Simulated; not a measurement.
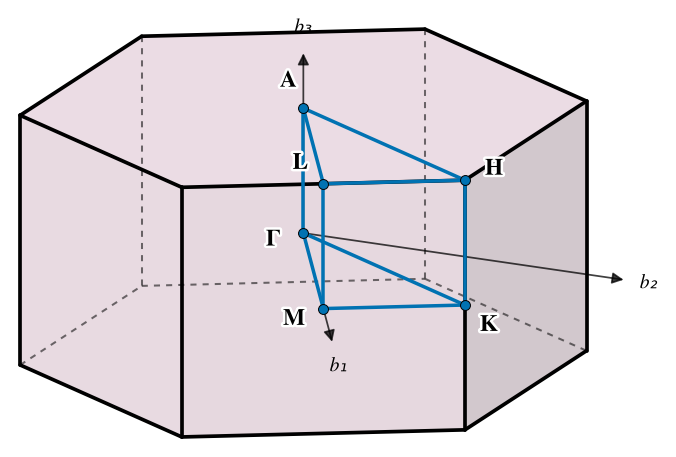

For Co, a calculation's input that goes back to an entry of the Crystallography Open Database (an earlier step may have relaxed or displaced it): the figure shows the first Brillouin zone with its special points and a band path. All values are computed from the atomic coordinates in the standard setting (tolerance 0.002 Å).

Labels and path follow the convention of Hinuma et al. (2017), as computed by seekpath; the arrows show the directions of the reciprocal primitive vectors b₁, b₂, b₃.

> Name the Bravais lattice of the crystal.

A primitive hexagonal lattice (hP; extended symbol hP2). The zone is a hexagonal prism in its combinatorial type: 8 faces (6 with 4 edges, 2 with 6 edges), 18 edges, 12 vertices.

> In which order does the conventional band path visit the special points?

Γ–M–K–Γ–A–L–H–A | L–M | H–K

Timing: the calculation behind this (2 atoms in its input) needed 1.7 min (wall time) on one thread (processor not recorded). The program was a development build.
